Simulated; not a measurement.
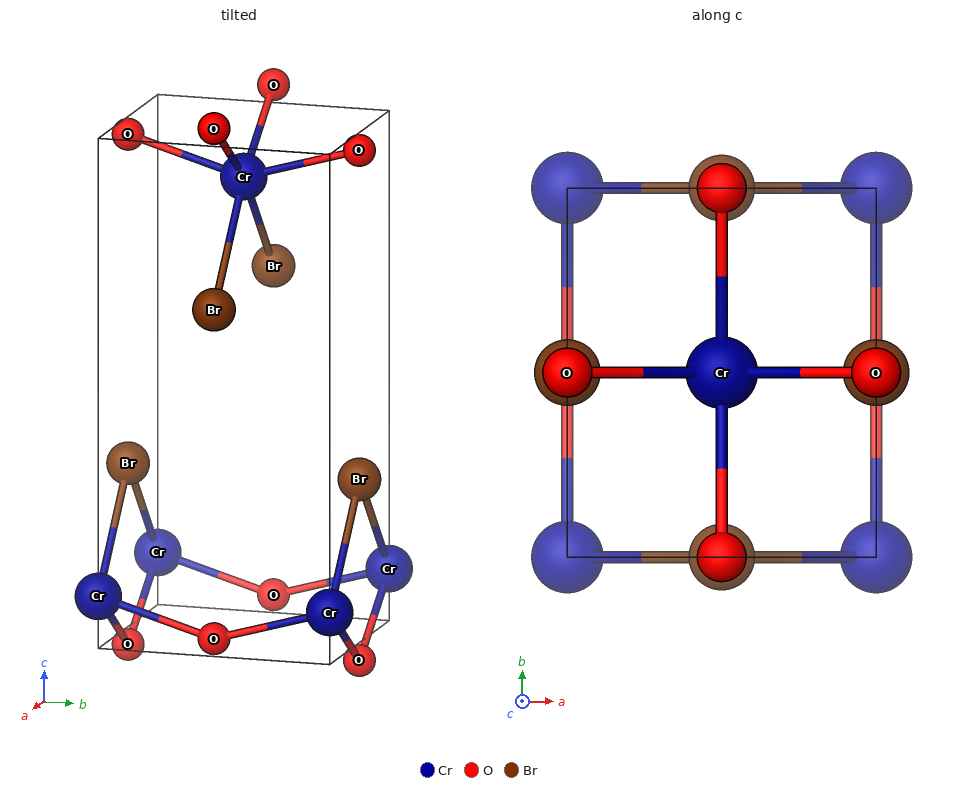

Structure drawing (ball-and-stick), viewed slightly off an axis and along the c axis. The lines enclose the conventional unit cell; boundary atoms appear with their images. Cell: a = 3.25 Å, b = 3.88 Å, c = 8.41 Å, α = 90.00°, β = 90.00°, γ = 90.00°.

The geometry is that of a structure as deposited in the Crystallography Open Database, scaled to 101.7 % of the listed volume, without relaxation. It was run through an electronic-structure code as a DFT input.

### State composition, symmetry and coordination.

The material is CrBrO. Space group Pmmn (No. 59), lattice primitive orthorhombic. It has 6 atoms to the cell (2 Cr, 2 Br, 2 O). Cr is coordinated by four O and two Br (about 2.0 Å to O, 2.4 Å to Br). Every O atom has four Cr at about 2.0 Å as neighbours. Around each Br lie two Cr in a bent arrangement at about 2.4 Å. The contacts within bonding distance build CrBrO layers parallel to (001).

Level of theory: DFT, PAW plane waves, PBE. Settings were E_cut = 420 eV, k-points about 0.32 Å⁻¹ apart, Methfessel-Paxton smearing of 0.037 eV, collinear spins.

### Which atoms carry magnetic moments in this run, and how do they order?

The state reached is antiferromagnetic. Sizes: Cr 2.4 μB; net moment 0.0 μB in the run's cell of 12 atoms.

### Metal, semiconductor or insulator?

A semiconductor at this level, with a gap of 0.91 eV on the k-mesh.

### Give the Bader charge of each element.

Cr +1.62 e; Br -0.47 e; O -1.15 e.

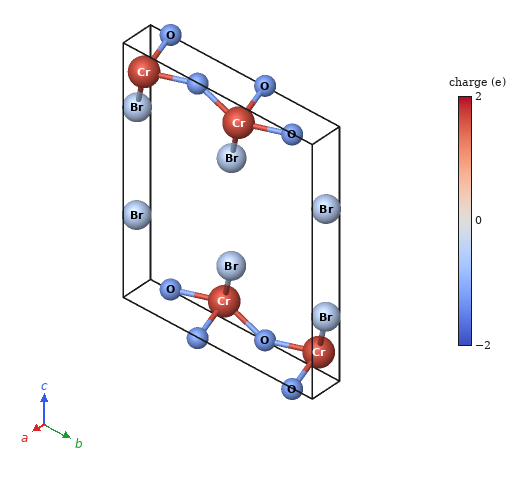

The atoms coloured by those charges. The run's cell of 12 atoms is drawn in a reduced setting, so axes and origin can differ from the first picture.

### Can this geometry be taken as optimised?

No. The largest force is 1.13 eV/Å, on O. The pressure is 3.4 GPa, so the cell would expand. The stress isn't hydrostatic: its largest component is 6.2 GPa in size.

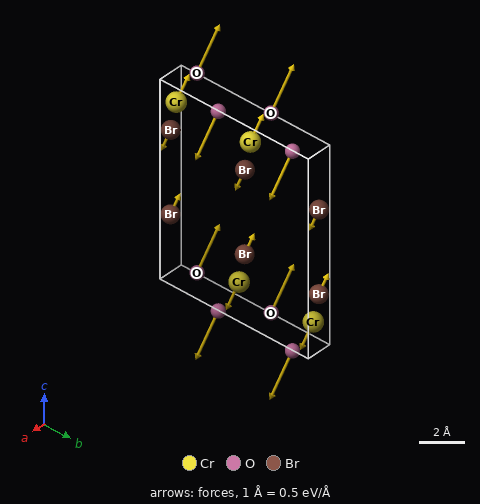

The forces as arrows. The run's cell of 12 atoms is drawn in a reduced setting, so axes and origin can differ from the first picture.

The run behind this (12 atoms in its input) took 51 s (wall time) on 2 threads (processor not recorded). The program was a development build.
